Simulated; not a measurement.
Run report: GaP, band-structure calculation (part 2 of 2)

GaP (Imm2, 2 atoms in the cell); DFT, HSE06, plane waves, PAW, no spin polarisation; cutoff 420 eV, 6×6×6 k-mesh, fixed occupations. The structure derives from an entry of the Crystallography Open Database. The geometry comes from this level: r2SCAN (a point of a series of strains). It belongs to a series of runs on one base structure; here: shear_xy strain +5.0%.

Geometry of the input (Å; fractional positions):
```
0.0683  2.7254  2.7254
2.7254  0.0683  2.7254
2.7937  2.7937  0.0000
Ga 0.0033  0.0033  -0.0033
P  0.2467  0.2467  0.2533
```

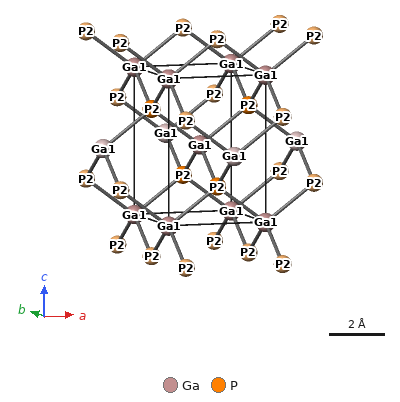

The structure (ball-and-stick view of the cell 2 times as large as that of the calculation, set on its symmetry axes, seen slightly off an axis; neighbours outside the cell are drawn fainter; atoms are numbered from 1 in the order of the input).

Output, continued:
```
SCF iter   1: F=—  HF=-4540.582761 eV  |F-HF|=—  |Δ(HF+E_count)|=         —  Δρ=1.28e-2  dr2=2.65e-2  ethr=5.72e-6  ⟨swp⟩=6.1  Hψ=3045  notcnv=0
preconditioner: auto → none  [insulator: Δε(μ)=1.756 eV  Ē_g=18.288 eV  n_scr=14 (ndim 8)  ℏωp=24.8 eV  f_vac=0.011]
SCF iter   2: F=—  HF=-4540.569614 eV  |F-HF|=—  |Δ(HF+E_count)|=   1.31e-2  Δρ=2.57e-3  dr2=2.42e-3  ethr=5.72e-6  ⟨swp⟩=4.0  Hψ=2463  notcnv=0
SCF iter   3: F=—  HF=-4540.576225 eV  |F-HF|=—  |Δ(HF+E_count)|=   6.61e-3  Δρ=3.19e-3  dr2=1.48e-3  ethr=5.72e-6  ⟨swp⟩=4.0  Hψ=2206  notcnv=0
SCF iter   4: F=—  HF=-4540.576056 eV  |F-HF|=—  |Δ(HF+E_count)|=   1.69e-4  Δρ=1.19e-3  dr2=2.77e-4  ethr=5.72e-6  ⟨swp⟩=2.0  Hψ=1380  notcnv=0
SCF iter   5: F=—  HF=-4540.576065 eV  |F-HF|=—  |Δ(HF+E_count)|=   9.35e-6  Δρ=7.88e-5  dr2=1.39e-5  ethr=1.04e-6  ⟨swp⟩=2.6  Hψ=1411  notcnv=0
SCF iter   6: F=—  HF=-4540.576243 eV  |F-HF|=—  |Δ(HF+E_count)|=   1.78e-4  Δρ=1.45e-4  dr2=3.95e-6  ethr=2.35e-8  ⟨swp⟩=4.1  Hψ=2417  notcnv=0
SCF iter   7: F=-4540.576238 eV  HF=-4540.576238 eV  |F-HF|=3.45e-8  |Δ(HF+E_count)|=   5.66e-6  Δρ=1.88e-5  dr2=1.40e-7  ethr=2.16e-8  ⟨swp⟩=4.0  Hψ=2015  notcnv=0
SCF 2 stopped early in 7 iterations: F = -4540.576238 eV  dr2 = 1.40e-7
  Residual-converged pass: ⟨swp⟩=3.2  Hψ=1410  notcnv=0  max |occ|·‖R‖ = 6.4e-6 eV (tolerance 6.7e-6 eV)  dr2=1.39e-7  dr2_onsite=4.18e-9  max |Δocc| = 0.0e0
  greatest PAW one-centre occupation: 0.995 electrons in one spin orbital (limit 2), on the Ga atom at site 0 (counted from 0), in its partial waves of l = 2
hybrid outer 1: dexx = +7.958e-3 eV, tail = 2.23e-5 eV
Exchange kernel: α = 0.2500, screened, ω = 0.2079 Å⁻¹, Wigner–Seitz truncation, v(0) = 1046.4186 eV·Å³, q-mesh 6×6×6, nearest image of the exchange supercell L = 22.55 Å, pair-density grid 15×15×15, without the augmentation charges, whose exchange is taken in its separable form by FFT convolution over the k-point mesh (sized by the pseudopotential files, 24×24×24 at the most), smooth part of the exact exchange by density-matrix convolution
Frozen-core exchange: fock
SCF iter   1: F=—  HF=-4540.576105 eV  |F-HF|=—  |Δ(HF+E_count)|=         —  Δρ=5.29e-5  dr2=1.70e-6  ethr=6.21e-7  ⟨swp⟩=3.0  Hψ=1529  notcnv=0
preconditioner: auto → none  [insulator: Δε(μ)=1.782 eV  Ē_g=18.107 eV  n_scr=14 (ndim 8)  ℏωp=24.8 eV  f_vac=0.009]
SCF iter   2: F=—  HF=-4540.576105 eV  |F-HF|=—  |Δ(HF+E_count)|=   1.52e-7  Δρ=1.48e-5  dr2=1.11e-7  ethr=8.97e-9  ⟨swp⟩=4.0  Hψ=2082  notcnv=0
SCF iter   3: F=—  HF=-4540.576106 eV  |F-HF|=—  |Δ(HF+E_count)|=   5.68e-7  Δρ=1.20e-5  dr2=6.22e-8  ethr=1.43e-10  ⟨swp⟩=4.3  Hψ=2303  notcnv=0
SCF iter   4: F=—  HF=-4540.576106 eV  |F-HF|=—  |Δ(HF+E_count)|=   1.23e-8  Δρ=1.20e-6  dr2=2.48e-9  ethr=1.43e-10  ⟨swp⟩=3.0  Hψ=1951  notcnv=0
SCF iter   5: F=—  HF=-4540.576106 eV  |F-HF|=—  |Δ(HF+E_count)|=   1.12e-8  Δρ=1.64e-6  dr2=1.63e-9  ethr=2.30e-12  ⟨swp⟩=4.3  Hψ=2465  notcnv=0  defer=7
SCF iter   6: F=-4540.576106 eV  HF=-4540.576106 eV  |F-HF|=9.09e-13  |Δ(HF+E_count)|=  4.57e-10  Δρ=1.02e-7  dr2=7.31e-11  ethr=2.30e-12  ⟨swp⟩=3.4  Hψ=1759  notcnv=0
SCF 3 converged in 6 iterations: F = -4540.576106 eV  dr2 = 7.31e-11
  Residual-converged pass: ⟨swp⟩=3.0  Hψ=1473  notcnv=0  max |occ|·‖R‖ = 4.0e-7 eV (tolerance 4.4e-7 eV)  dr2=7.30e-11  dr2_onsite=6.55e-13  max |Δocc| = 0.0e0
hybrid outer 2: dexx = +6.072e-7 eV, tail = 1.17e-8 eV, Δε = 2.65e-3 eV (about 6.89e-5 eV left of the loop's levels), ΔF = 9.65e-4 eV/Å (tail 3.51e-4)
NSCF: frozen V_eff on 6 k-points
hybrid SCF converged: 2 outer / 13 inner (+2 warm-up), last move |dexx| = 6.07e-7 eV, tail = 1.17e-8 eV
Stability not checked: this state was not tested for a lower state beside it, because the functional holds exact exchange (a hybrid, or Hartree-Fock), whose exchange loop this test does not read (fock_operator; see scf.lower_state_search)
Free energy (F): -4540.576106 eV
Frozen-core exchange: fock
Harris-Foulkes:  -4540.576106 eV  (|F-HF|=9.09e-13)
Internal energy: -4540.576106 eV  (E = F + TS)
E sigma→0 (E₀):  -4540.576106 eV
Fermi energy:    6.866937 eV
--- Per-component energies (eV) ---
  E_band       = -95.501862
  E_kinetic    = 185.373112
  E_local      = -2203.743861  (includes V_loc(G=0)·N_el)
  E_nonlocal   = 459.989865
  E_hartree    = 1022.522008
  E_xc         = -105.664912
  E_vxc        = -95.851942  (∫ρ·V_xc dr)
  E_exx        = -56.278535  (= α·E_x^exact, valence–valence)
  E_paw        = -2529.992894  (= ΣΔE_a)
  E_vpaw       = -373.755755  (= ΣTr[D̂ρ^β])
  E_aug_tail   = -0.000112  (compensation charges beyond the density's cutoff)
  E_ewald      = -1312.817368
  E_core_change = 0.036594  (= ΣΔE_core)
  E_smearing   = -0.000000  (= −TS)
  E_closure    = -0.000001  (closes the sum)
  Σ components = -4540.576106   (vs F -4540.576106, Δ=0.00e0)
--- Forces (eV/Å), atoms counted from 1 ---
  atom   1  Ga     0.00000000    -0.00000000     0.01274315
  atom   2  P      0.00000000     0.00000000    -0.01273873
  max |Σ_I F_I| component: 4.42e-6 eV/Å
--- Stress (GPa, compression-positive) ---
        0.848776      -3.674644      -0.000000
       -3.674644       0.848776      -0.000000
       -0.000000      -0.000000       0.701223
  P = ⅓ Tr σ = 0.7996 GPa (7.996 kbar)
--- Band table (eV; the first three rows and the last of 46) ---
  k-point 0: bands = ["-10.4554", "-10.4538", "-10.4508", "-10.3527", "-10.3518", "-7.1230", "6.4759", "6.6362", "6.8669", "9.3454", "11.1248", "11.5542", "11.7590"]
  k-point 1: bands = ["-10.4654", "-10.4488", "-10.4457", "-10.3532", "-10.3513", "-6.7574", "3.9851", "6.2345", "6.4845", "10.1324", "11.8868", "12.2906", "12.5298"]
  k-point 2: bands = ["-10.4904", "-10.4376", "-10.4347", "-10.3520", "-10.3481", "-5.7825", "0.8980", "5.7099", "5.9043", "9.6525", "12.3729", "12.6235", "15.2548"]
  k-point 45: bands = ["-10.5450", "-10.4005", "-10.3875", "-10.3835", "-10.3331", "-3.9248", "-0.6755", "3.4325", "4.0626", "8.6500", "9.5382", "18.6053", "18.8340"]
```

File bands.tsv:
```
# k_distance	band_0	band_1	band_2	band_3	band_4	band_5	band_6	band_7	band_8	band_9	band_10	band_11	band_12
# fermi_ev = 6.866937
# lock_threshold_ev = 1e-6
# [0, 0, 0] at k_distance = 0.000000
# [-0.5, -0.5, 0] at k_distance = 1.152705
# [-0.375, -0.375, 0.25] at k_distance = 1.550288
# [-0.375, 0, 0.375] at k_distance = 2.268423
# [0, 0, 0.5] at k_distance = 2.986559
# [-0.5, -0.25, 0.25] at k_distance = 3.802028
# levels_relative_to = fermi_ev
# free_energy_ev = -4540.576106
# largest_residual_norms_ev = 1.028e-3 1.316e-3 9.021e-4 7.032e-4 1.422e-3 3.551e-4 4.109e-4 3.908e-4 5.989e-4 6.020e-4 9.820e-4 8.584e-4 1.073e-3
0.000000	-17.322312	-17.320761	-17.317736	-17.219661	-17.218748	-13.989911	-0.391043	-0.230756	0.000000	2.478418	4.257815	4.687263	4.892070
1.152705	-17.411956	-17.267472	-17.254464	-17.250418	-17.200012	-10.791722	-7.542431	-3.434419	-2.804288	1.783038	2.671248	11.738320	11.967109
1.550288	-17.395531	-17.275207	-17.271525	-17.238151	-17.207112	-10.915006	-7.306605	-4.573680	-2.363565	3.100188	4.944345	9.317583	9.360369
2.268423	-17.397283	-17.277186	-17.268715	-17.236439	-17.208429	-10.819469	-7.288136	-4.488885	-2.656229	2.703127	5.527254	8.823027	9.463129
2.986559	-17.369497	-17.300186	-17.297341	-17.217112	-17.212150	-11.878645	-7.488896	-1.367361	-1.198220	2.558631	5.439831	5.651310	9.153407
3.802028	-17.393246	-17.286198	-17.263059	-17.233721	-17.211581	-10.692126	-7.279454	-4.116566	-3.885890	5.118598	5.798583	6.692773	7.261605
```

File rho_z.tsv:
```
# z_ang	rho[e/angstrom^3]
# format = dft-planar-average/11
# lattice	0.068271526	2.725410209	2.725410209
# lattice	2.725410209	0.068271526	2.725410209
# lattice	2.793681734	2.793681734	0.000000000
# sites	2
# site	31	0.000000000	0.000000000	0.018113710
# site	15	1.396840867	1.396840867	1.344591395
0.000000	1.524611e0
0.146328	1.360781e0
0.292656	1.009286e0
0.438985	6.961382e-1
0.585313	5.077490e-1
0.731641	4.102207e-1
0.877969	3.535626e-1
1.024298	3.128252e-1
1.170626	2.816810e-1
1.316954	2.583405e-1
1.463282	2.399670e-1
1.609611	2.221873e-1
1.755939	2.015492e-1
1.902267	1.783571e-1
2.048595	1.552131e-1
2.194924	1.352275e-1
2.341252	1.203115e-1
2.487580	1.109526e-1
2.633908	1.078355e-1
2.780237	1.120754e-1
2.926565	1.264021e-1
3.072893	1.561290e-1
3.219221	2.145303e-1
3.365550	3.358683e-1
3.511878	5.754298e-1
3.658206	9.536962e-1
3.804534	1.350185e0
```

File v_z.tsv:
```
# z_ang	v_es[eV]	v_tot[eV]
# format = dft-planar-average/11
# xc	hse06
# density_cutoff_ev	1680
# datasets	Ga=:simpson_from_first_knot:soft:fock:shift=0	P=:simpson_from_first_knot:soft:fock:shift=0
# lattice	0.068271526	2.725410209	2.725410209
# lattice	2.725410209	0.068271526	2.725410209
# lattice	2.793681734	2.793681734	0.000000000
# sites	2
# site	31	0.000000000	0.000000000	0.018113710
# site	15	1.396840867	1.396840867	1.344591395
0.000000	1.484195e0	-7.830514e0
0.146328	4.291546e-1	-9.109163e0
0.292656	-8.226351e-1	-1.048348e1
0.438985	-2.049639e0	-1.174248e1
0.585313	-2.971074e0	-1.262160e1
0.731641	-3.369326e0	-1.290832e1
0.877969	-3.155848e0	-1.251279e1
1.024298	-2.399614e0	-1.150300e1
1.170626	-1.262038e0	-1.003753e1
1.316954	1.602857e-1	-8.233484e0
1.463282	1.885698e0	-6.117278e0
1.609611	3.829721e0	-3.797057e0
1.755939	5.757316e0	-1.502922e0
1.902267	7.390575e0	4.867220e-1
2.048595	8.542125e0	1.957505e0
2.194924	9.212253e0	2.877803e0
2.341252	9.521060e0	3.359830e0
2.487580	9.530859e0	3.458864e0
2.633908	9.254158e0	3.184324e0
2.780237	8.655730e0	2.529197e0
2.926565	7.725480e0	1.469160e0
3.072893	6.620796e0	7.896439e-2
3.219221	5.538301e0	-1.464629e0
3.365550	4.580684e0	-2.970960e0
3.511878	3.752145e0	-4.341019e0
3.658206	3.011710e0	-5.568561e0
3.804534	2.299664e0	-6.692459e0
```

Results in brief:

```csv
quantity,value
outcome,converged
space group (tolerance 0.01 Å),Imm2 (44)
electrons treated,18
free energy,−4540.5761 eV
Fermi energy,6.867 eV
gap on the k-point mesh,1.78 eV
pressure,0.80 GPa
largest force (length of the vector),0.013 eV/Å
hardware,"4 threads of AMD EPYC (Zen 5), 32 GiB of memory available, shared host"
wall time,14 s (CPU time 53 s)
peak memory,1.3 GiB
```

Notes:

Warnings of the run: the exchange loop's threshold is looser than advised for the stress; the SCF threshold is looser than advised for the printed stress.
